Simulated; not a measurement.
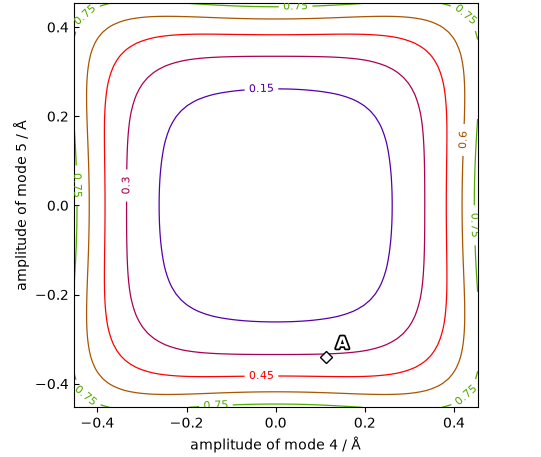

AgCl (Fm-3m, No. 225; 2 atoms in the cell). The energy is mapped over two normal modes frozen in (zone-centre modes of the 2-atom cell of this scan). The first coordinate is: amplitude of mode 4 (130 cm⁻¹), largest displacement; the second: amplitude of mode 5 (130 cm⁻¹), largest displacement. Nothing is relaxed (the cell and all other modes fixed). Grid: 9 × 9 points; 15 points were computed and 66 follow by symmetry. Points are written as (first, second). Energies are in eV per cell, from the lowest grid point. These are results of an electronic-structure code, DFT LDA, scalar-relativistic, plane waves, PAW, not measurements. Settings: cutoff 420 eV, k-mesh 10×10×10, gaussian smearing 0.05 eV, no spin polarisation.

In the figure: contour lines labelled in eV, the point A. Between grid points the surface is interpolated.

**Which way does the force act at A, and how strong is it?**

A, at (0.113 Å, −0.340 Å), is not a stationary point. The computed force is 0.067 eV for each Å towards smaller values of the first coordinate and 2.7 eV for each Å towards larger values of the second coordinate.

The run behind this (2 atoms in its input) took 5.9 min on one thread of Arm Neoverse N1. The command was `dft run input.yaml --threads 1 --pin off --max-ram 2048MiB --backend cpu --events-out ev --progress --plain --runs-dir out`. The host was shared with other jobs. The program was a development build.
